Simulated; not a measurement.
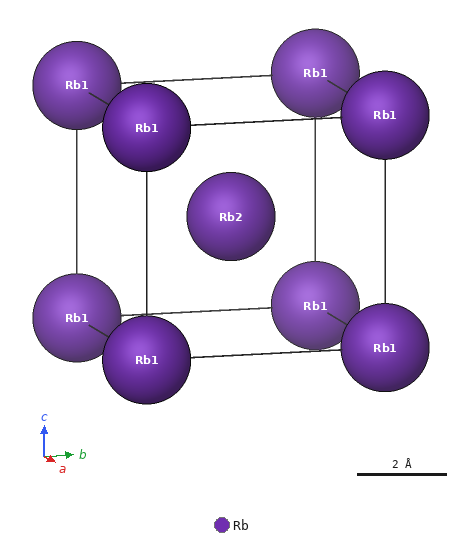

Figure 1. The starting structure (spheres-only view of the cell of the calculation, seen slightly off an axis; atoms are numbered from 1 in the order of the input). An atom can appear more than once, as a periodic image.

**Geometry relaxation of Rb**

Rb (2 atoms in the cell), computed with DFT PBEsol, scalar-relativistic, plane waves, PAW, no spin polarisation.

The structure derives from an entry of the Crystallography Open Database. It belongs to a series of runs on one base structure; here: uniaxial strain along c, a, b and atoms relaxed: -4.0 %. Figures and captions count atoms from 1; the log counts them from 0 in places.

**The program's output**
```
Engine: dft, aarch64-unknown-linux-gnu
Pseudopotentials: kind: paw
Pseudopotential: Rb, paw, valence charge 9, recommended cutoff 420 eV (normal), Rb.paw
Functional definition: PBEsol
  exchange = pbesol_x
  correlation = pbesol_c
Crystal: 2 atoms, lattice volume = 169.399 Å³
Basis set: ecut = 420 eV, 3269 PW (Γ), exchange–correlation on 80×80×72 points (8 copies of the dense FFT grid, shifted against one another)
Bands: 13, of which v1, the nominal top of the filled ones, is band 9 counted from 1 (8 counted from 0)
Symmetry: 32 space group operations
Space group: I4/mmm (ITA 139), of the structure as read, at distance tolerance 5.5e-5 Å
k-points: 126 of 1000
Non-local potential: Rb, projectors of the file, l = 0: 3, l = 1: 2, l = 2: 2
PAW form: soft (Blöchl's): semilocal exchange-correlation on the pseudo side does not see the compensation charge
PAW frozen core: Rb, regenerated for the run's functional, and the local potential with it (the file was generated under x = pbe(κ = 0.804, μ = 0.2195149727645171), c = pbe(β = 0.06672455060314922))
PAW one-centre angular grid: Rb, 110 points (default); XC on 64 Gauss nodes
Initial density: superposition of atomic densities (neutral atoms: chi_scale 0, normalization atom), corrected by the library's trained network
Initial wavefunctions: pseudopotential atomic-orbital guess
Functional: x = pbesol(κ = 0.804, μ = 0.12345679012345678), c = pbesol(β = 0.046)
SCF iter   1: F=—  HF=-6433.987233 eV  |F-HF|=—  |Δ(HF+E_count)|=         —  Δρ=6.58e-4  dr2=2.67e-4  ethr=1.77e-3  ⟨swp⟩=7.3  Hψ=10829  notcnv=0
preconditioner: auto → Kerker (q_TF=auto, 1.878 Å⁻¹)  [metal: Δε(μ)=0.031 eV  Ē_g=2.328 eV  σ=0.100 eV  W_gap=0.17  n_scr=18 (ndim 8)  ℏωp=4.0 eV  f_vac=0.000  D(μ)=1.76/eV (n_scr^D=6)]
SCF iter   2: F=—  HF=-6433.987922 eV  |F-HF|=—  |Δ(HF+E_count)|=   6.89e-4  Δρ=2.90e-4  dr2=6.85e-5  ethr=1.48e-6  ⟨swp⟩=3.1  Hψ=4359  notcnv=0
SCF iter   3: F=—  HF=-6433.987953 eV  |F-HF|=—  |Δ(HF+E_count)|=   3.10e-5  Δρ=6.01e-5  dr2=7.71e-6  ethr=3.80e-7  ⟨swp⟩=2.1  Hψ=2762  notcnv=0
SCF iter   4: F=—  HF=-6433.987954 eV  |F-HF|=—  |Δ(HF+E_count)|=   1.11e-6  Δρ=3.04e-5  dr2=3.31e-6  ethr=4.28e-8  ⟨swp⟩=1.0  Hψ=1630  notcnv=0
SCF iter   5: F=—  HF=-6433.987954 eV  |F-HF|=—  |Δ(HF+E_count)|=   3.72e-7  Δρ=1.32e-5  dr2=2.14e-7  ethr=1.84e-8  ⟨swp⟩=2.4  Hψ=2557  notcnv=0
SCF iter   6: F=-6433.987954 eV  HF=-6433.987954 eV  |F-HF|=6.69e-9  |Δ(HF+E_count)|=   7.03e-8  Δρ=4.33e-6  dr2=1.97e-8  ethr=5.56e-10  ⟨swp⟩=10.1  Hψ=12031  notcnv=0
SCF 1 converged in 6 iterations: F = -6433.987954 eV  dr2 = 1.97e-8
  greatest PAW one-centre occupation: 0.975 electrons in one spin orbital (limit 2), on the Rb atom at site 1 (counted from 0), in its partial waves of l = 0
relax step   1: F+E_penalty+E_count = -6433.98795446 eV  Δ(F+E_penalty+E_count) = +0.000e0 eV  max|allowed force component| = 2.715e-30 eV/Å  Δτ_max = 0.0000 Å  P = +0.058 GPa  Ω = 169.399 Å³  fix = [c, alpha, beta, gamma]  reactions: c +0.062 GPa  (6 SCF iters, dr2 threshold 1.00e-7 eV, accepted)
Crystal: 2 atoms, lattice volume = 169.653 Å³
Initial density: handed on by an earlier stage of this run
Initial wavefunctions: those handed on with the density
iter 1 solved again at ethr=1.59e-8 eV; its pass at ethr=3.10e-3 eV (dr2=2.87e-6 eV) is discarded
SCF iter   1: F=—  HF=-6433.988039 eV  |F-HF|=—  |Δ(HF+E_count)|=         —  Δρ=7.92e-6  dr2=1.98e-7  ethr=1.59e-8  ⟨swp⟩=3.0  Hψ=13368  notcnv=0
preconditioner: auto → Kerker (q_TF=auto, 1.877 Å⁻¹)  [metal: Δε(μ)=0.031 eV  Ē_g=2.327 eV  σ=0.100 eV  W_gap=0.17  n_scr=18 (ndim 8)  ℏωp=4.0 eV  f_vac=0.000  D(μ)=1.76/eV (n_scr^D=6)]
SCF iter   2: F=—  HF=-6433.988040 eV  |F-HF|=—  |Δ(HF+E_count)|=   9.62e-7  Δρ=4.92e-6  dr2=8.99e-8  ethr=1.10e-9  ⟨swp⟩=1.0  Hψ=1640  notcnv=0
SCF iter   3: F=-6433.988040 eV  HF=-6433.988040 eV  |F-HF|=5.51e-10  |Δ(HF+E_count)|=   4.40e-8  Δρ=1.43e-6  dr2=5.29e-9  ethr=4.44e-11  ⟨swp⟩=6.8  Hψ=10758  notcnv=0
SCF 2 converged in 3 iterations: F = -6433.988040 eV  dr2 = 5.29e-9
relax step   2: F+E_penalty+E_count = -6433.98803969 eV  Δ(F+E_penalty+E_count) = -8.522e-5 eV  max|allowed force component| = 4.049e-30 eV/Å  Δτ_max = 0.0000 Å  P = +0.054 GPa  Ω = 169.653 Å³  energy of the carried Pulay correction = -3.916e-7 eV  fix = [c, alpha, beta, gamma]  reactions: c +0.058 GPa  (3 SCF iters, dr2 threshold 8.00e-9 eV, accepted)
Crystal: 2 atoms, lattice volume = 172.355 Å³
Basis set: ecut = 420 eV, 3333 PW (Γ), exchange–correlation on 80×80×72 points (8 copies of the dense FFT grid, shifted against one another)
iter 1 solved again at ethr=1.86e-7 eV; its pass at ethr=3.10e-3 eV (dr2=3.35e-5 eV) is discarded
SCF iter   1: F=—  HF=-6433.988480 eV  |F-HF|=—  |Δ(HF+E_count)|=         —  Δρ=5.30e-5  dr2=1.23e-5  ethr=1.86e-7  ⟨swp⟩=3.5  Hψ=14792  notcnv=0
preconditioner: auto → Kerker (q_TF=auto, 1.872 Å⁻¹)  [metal: Δε(μ)=0.028 eV  Ē_g=2.314 eV  σ=0.100 eV  W_gap=0.16  n_scr=18 (ndim 8)  ℏωp=4.0 eV  f_vac=0.000  D(μ)=1.73/eV (n_scr^D=6)]
SCF iter   2: F=—  HF=-6433.988476 eV  |F-HF|=—  |Δ(HF+E_count)|=   4.21e-6  Δρ=3.48e-5  dr2=5.79e-6  ethr=6.81e-8  ⟨swp⟩=1.0  Hψ=1638  notcnv=0
SCF iter   3: F=—  HF=-6433.988476 eV  |F-HF|=—  |Δ(HF+E_count)|=   1.98e-7  Δρ=9.97e-6  dr2=3.90e-7  ethr=3.22e-8  ⟨swp⟩=2.4  Hψ=2675  notcnv=0
SCF iter   4: F=—  HF=-6433.988476 eV  |F-HF|=—  |Δ(HF+E_count)|=   3.49e-8  Δρ=2.80e-6  dr2=1.67e-8  ethr=2.16e-9  ⟨swp⟩=2.0  Hψ=2528  notcnv=0
SCF iter   5: F=-6433.988476 eV  HF=-6433.988476 eV  |F-HF|=4.53e-10  |Δ(HF+E_count)|=   1.21e-8  Δρ=6.17e-7  dr2=8.79e-10  ethr=3.70e-11  ⟨swp⟩=9.7  Hψ=11349  notcnv=0
SCF 3 converged in 5 iterations: F = -6433.988476 eV  dr2 = 8.79e-10
relax step   3: F+E_penalty+E_count = -6433.98847588 eV  Δ(F+E_penalty+E_count) = -4.362e-4 eV  max|allowed force component| = 8.480e-30 eV/Å  Δτ_max = 0.0000 Å  P = +0.006 GPa  Ω = 172.355 Å³  energy of the carried Pulay correction = -4.528e-6 eV  fix = [c, alpha, beta, gamma]  reactions: c +0.015 GPa  (5 SCF iters, dr2 threshold 6.67e-9 eV, accepted)
Initial wavefunctions: pseudopotential atomic-orbital guess (no wavefunctions were taken with the density)
iter 1 solved again at ethr=1.77e-7 eV; its pass at ethr=3.10e-3 eV (dr2=3.19e-5 eV) is discarded
SCF iter   1: F=—  HF=-6433.988480 eV  |F-HF|=—  |Δ(HF+E_count)|=         —  Δρ=3.10e-6  dr2=2.50e-9  ethr=1.77e-7  ⟨swp⟩=4.2  Hψ=16901  notcnv=0
eigensolver tolerance schedule: the retry pair's looser diagonalisation over-reported the residual by 12728.16 of it (diagonalisation noise at 2.66 of the residual, at the tolerance the schedule requests for it); recorded, not acted on — ethr = c·dr2/N_el stays at c = 1.0e-1
SCF iter   2: F=—  HF=-6433.988481 eV  |F-HF|=—  |Δ(HF+E_count)|=   1.37e-6  Δρ=1.71e-6  dr2=9.83e-10  ethr=1.39e-11  ⟨swp⟩=3.0  Hψ=3309  notcnv=0
SCF iter   3: F=—  HF=-6433.988481 eV  |F-HF|=—  |Δ(HF+E_count)|=   1.52e-8  Δρ=2.14e-7  dr2=8.26e-11  ethr=5.46e-12  ⟨swp⟩=2.8  Hψ=2801  notcnv=0
SCF iter   4: F=—  HF=-6433.988481 eV  |F-HF|=—  |Δ(HF+E_count)|=  6.73e-11  Δρ=7.74e-8  dr2=2.57e-11  ethr=1.00e-12  ⟨swp⟩=1.0  Hψ=1638  notcnv=0
SCF iter   5: F=-6433.988481 eV  HF=-6433.988481 eV  |F-HF|=9.09e-13  |Δ(HF+E_count)|=  9.09e-12  Δρ=2.45e-8  dr2=4.73e-13  ethr=1.00e-12  ⟨swp⟩=4.9  Hψ=7606  notcnv=0
SCF 4 converged in 5 iterations: F = -6433.988481 eV  dr2 = 4.73e-13
relax step   4: F+E_penalty+E_count = -6433.98848106 eV  Δ(F+E_penalty+E_count) = -5.178e-6 eV  max|allowed force component| = 5.695e-30 eV/Å  Δτ_max = 0.0000 Å  P = +0.006 GPa  Ω = 172.355 Å³  fix = [c, alpha, beta, gamma]  reactions: c +0.015 GPa  stress off target by 1.17e-3 GPa on what of the cell is left free  SCF on the basis re-selected at this cell (its energy is not comparable with the rows above)  (5 SCF iters)
```

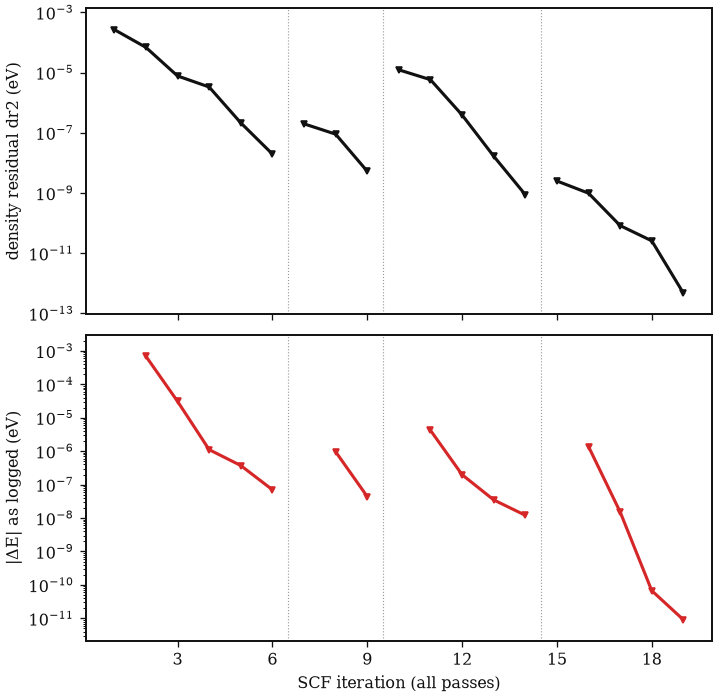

Figure 2. Convergence of the self-consistent field: density residual dr2 and size of the energy change against the SCF iteration. The dotted lines part the SCF passes of the relaxation: geometry steps, rejected trials and re-solves on a re-selected basis. The passes take 6, 3, 5 and 5 iterations.

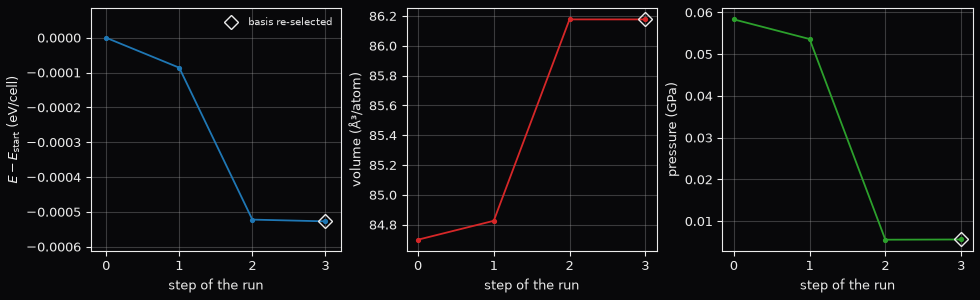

Figure 3. Progress of the relaxation, step by step (the first geometry is step 0 here and step 1 in the log).

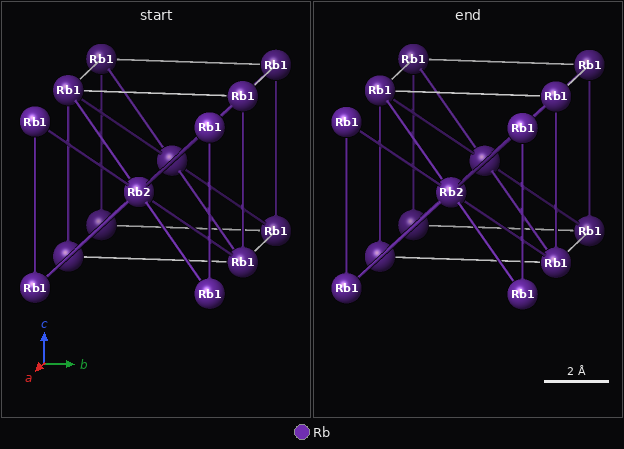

Figure 4. Before (left) and after (right) the relaxation, at one scale (ball-and-stick view of the cell of the calculation, repeated 2 × 1 × 1, seen slightly off an axis). Over 2 geometry steps the energy falls by 0.5 meV per cell of the calculation. All forces vanish by symmetry, so only the cell relaxes. The pressure goes from 0.06 to 0.01 GPa. No atom moves by more than 0.005 Å relative to the cell. Cell: a = b 5.628 → 5.676 Å (+0.9 %), c stays at 5.349 Å. Volume +1.7 %. Distances before and after: Rb1–Rb2 4.795 → 4.823 Å. The space group stays I4/mmm (No. 139). A last SCF at the same geometry on a re-selected plane-wave basis shifts the energy by next to nothing (0.0 meV per cell of the calculation). (Atoms are counted from 1 in the order of the input.)

```
basis re-selected at this cell: Δ(F+E_penalty+E_count) = -5.178e-6 eV, ΔP = +0.000 GPa vs the last step (what re-selecting the basis moved, of the pressure what is left beyond the Pulay correction that the steps carried, after the strain that the cell walked since its last selection, with what the two solves' SCF thresholds leave and, on support functions, any second-order correction that the steps lacked; it is no measure of the basis error at this ecutwfc). This SCF's stress stands 1.17e-3 GPa from its target on what of the cell is left free (relax.cell.stress_tol is 1.50e-2 GPa) and its largest allowed force component is 5.69e-30 eV/Å (relax.f_tol is 8.00e-3 eV/Å): within both
SCF converged after 5 iterations
Free energy (F): -6433.988481 eV
Harris-Foulkes:  -6433.988481 eV  (|F-HF|=9.09e-13)
Internal energy: -6433.979831 eV  (E = F + TS)
E sigma→0 (E₀):  -6433.984156 eV
Entropy (-TS):   -0.008650 eV (-4.325 meV/atom)
Fermi energy:    2.112259 eV
--- Per-component energies (eV) ---
  E_band       = -233.867778
  E_kinetic    = 381.778343
  E_local      = -1398.010037  (includes V_loc(G=0)·N_el)
  E_nonlocal   = 350.340736
  E_hartree    = 388.455503
  E_xc         = -255.563214
  E_vxc        = -268.616877  (∫ρ·V_xc dr)
  E_paw        = -5138.561565  (= ΣΔE_a)
  E_vpaw       = -76.270950  (= ΣTr[D̂ρ^β])
  E_aug_tail   = -0.000002  (compensation charges beyond the density's cutoff)
  E_ewald      = -762.666937
  E_core_change = 0.247341  (= ΣΔE_core)
  E_smearing   = -0.008650  (= −TS)
  E_closure    = -0.000000  (closes the sum)
  Σ components = -6433.988481   (vs F -6433.988481, Δ=0.00e0)
--- Forces (eV/Å), atoms counted from 1 ---
  atom   1  Rb     0.00000000    -0.00000000     0.00000000
  atom   2  Rb     0.00000000     0.00000000    -0.00000000
  max |Σ_I F_I| component: 5.08e-30 eV/Å
--- Stress (GPa, compression-positive) ---
        0.001166       0.000000      -0.000000
        0.000000       0.001166       0.000000
       -0.000000       0.000000       0.014548
  P = ⅓ Tr σ = 0.0056 GPa (0.056 kbar)
--- Band table (eV; the first three rows and the last of 126) ---
  k-point 0: bands = ["-26.7209", "-26.7112", "-10.8466", "-10.8466", "-10.8331", "-10.7597", "-10.7597", "-10.7596", "0.0562", "3.2533", "3.4073", "5.2891", "5.2891"]
  k-point 1: bands = ["-26.7206", "-26.7114", "-10.8443", "-10.8443", "-10.8341", "-10.7643", "-10.7616", "-10.7616", "0.1237", "3.3023", "3.3642", "5.2529", "5.2529"]
  k-point 2: bands = ["-26.7198", "-26.7119", "-10.8376", "-10.8376", "-10.8361", "-10.7769", "-10.7672", "-10.7672", "0.3231", "3.1550", "3.4489", "5.1691", "5.1691"]
  k-point 125: bands = ["-26.7151", "-26.7151", "-10.8223", "-10.8223", "-10.8145", "-10.8145", "-10.8145", "-10.8145", "3.4012", "3.4012", "3.4012", "3.4012", "3.4709"]
--- Relaxed structure (3 steps of the walk, 3 accepted, 1 SCFs on fresh bases) ---
  F+E_penalty+E_count = -6433.98848106 eV   max|allowed force component| = 5.695e-30 eV/Å   (the final SCF, on the basis selected at the relaxed cell)
  cell:  # Å, volume = 172.3548 Å³
    - [5.676445642867059, -2.712502763589152e-97, 4.526300176029676e-112]
    - [-2.712502763589152e-97, 5.676445642867059, -1.3868154578050157e-127]
    - [4.3022259099365775e-112, -1.3181612272350044e-127, 5.3489741983]
  atoms:
    - { symbol: Rb, position: [0.0, 0.0, 0.0] }
    - { symbol: Rb, position: [0.49999999999999994, 0.49999999999999994, 0.5] }
```

**Trajectory as extended XYZ (Å, eV, eV/Å), 4 frames, from step=1 to step=4**
```
2
Lattice="5.6276 0.0000 0.0000 0.0000 5.6276 0.0000 0.0000 0.0000 5.3490" Properties=species:S:1:pos:R:3:forces:R:3 step=1 energy=-6433.98795 pressure_GPa=0.06
Rb    0.0000    0.0000    0.0000    0.0000   0.0000   0.0000
Rb    2.8138    2.8138    2.6745    0.0000   0.0000   0.0000
2
Lattice="5.6318 0.0000 0.0000 0.0000 5.6318 0.0000 0.0000 0.0000 5.3490" Properties=species:S:1:pos:R:3:forces:R:3 step=2 energy=-6433.98804 pressure_GPa=0.05
Rb    0.0000    0.0000    0.0000    0.0000   0.0000   0.0000
Rb    2.8159    2.8159    2.6745    0.0000   0.0000   0.0000
2
Lattice="5.6764 0.0000 0.0000 0.0000 5.6764 0.0000 0.0000 0.0000 5.3490" Properties=species:S:1:pos:R:3:forces:R:3 step=3 energy=-6433.98848 pressure_GPa=0.01
Rb    0.0000    0.0000    0.0000    0.0000   0.0000   0.0000
Rb    2.8382    2.8382    2.6745    0.0000   0.0000   0.0000
2
Lattice="5.6764 0.0000 0.0000 0.0000 5.6764 0.0000 0.0000 0.0000 5.3490" Properties=species:S:1:pos:R:3:forces:R:3 step=4 energy=-6433.98848 pressure_GPa=0.01
Rb    0.0000    0.0000    0.0000    0.0000   0.0000   0.0000
Rb    2.8382    2.8382    2.6745    0.0000   0.0000   0.0000
```

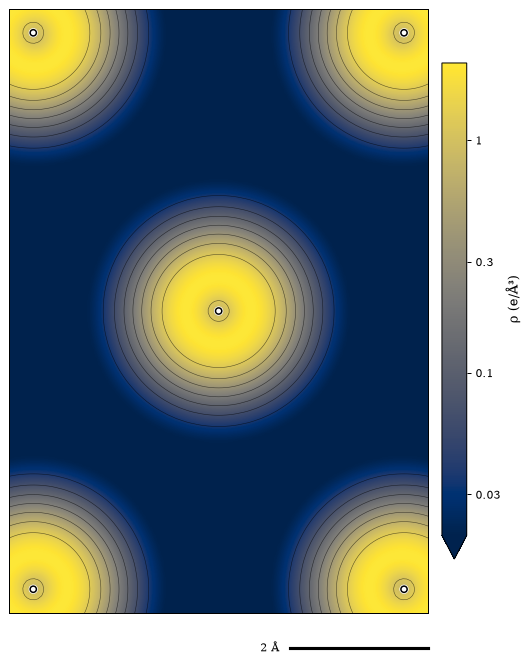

Figure 5. Valence charge density (pseudo) on the (11̄0) plane of the conventional cell. Circles mark the nuclei in the plane (Rb). The section cuts through Rb sites. Rb–Rb (4.82 Å): ρ at the midpoint is about 0.02 e/Å³. Rb–Rb (5.35 Å): ρ is about 0.01 e/Å³ halfway. Away from the nuclei the density in this plane falls to 0.01 e/Å³ at its lowest. The plotted fields are those of the smooth pseudo-waves, so they aren't physical inside the PAW spheres.

This output came from the following input.

**Input**
```yaml
crystal:
  lattice:
    - [5.6275666044, 0.0, 0.0]
    - [0.0, 5.6275666044, 0.0]
    - [0.0, 0.0, 5.3489741983]
  atoms:
    - { symbol: Rb, position: [0.0, 0.0, 0.0] }
    - { symbol: Rb, position: [0.5, 0.5, 0.5] }
basis:
  ecutwfc: 420
kpoints:
  mp_grid: { grid: [10, 10, 10] }
hamiltonian:
  xc: pbesol
scf:
  occupations: { method: gaussian, width: 0.1 }
output:
  forces: true
  stress: true
  eigenvalues: true
  write_density: true
  write_potential: true
  elf: true
  volumetric_format: npy
relax:
  adjacent_minimum: "off"
  f_tol: 0.008
  max_steps: 40
  cell: { stress_tol: 0.015, fix: [c, angles] }
```

Launch command:
```bash
dft run input.yaml --threads 1 --pin off --max-ram 2560MiB --backend cpu --events-out ev --progress --plain --runs-dir out
```

**Summary**

```tsv
quantity	value
outcome	converged
space group (tolerance 0.01 Å)	I4/mmm (139)
electrons treated	18
free energy	−6433.9885 eV
Fermi energy	2.112 eV
gap on the k-point mesh	none (metallic)
pressure	0.01 GPa
final volume	172.35 Å³
largest force (length of the vector) at the end	under 0.001 eV/Å
final cell	a = 5.676 Å, b = 5.676 Å, c = 5.349 Å, α = 90.00°, β = 90.00°, γ = 90.00°
hardware	1 thread of Arm Neoverse V2, 24 GiB of memory available, shared host
wall time	55 s
peak memory	0.54 GiB
```
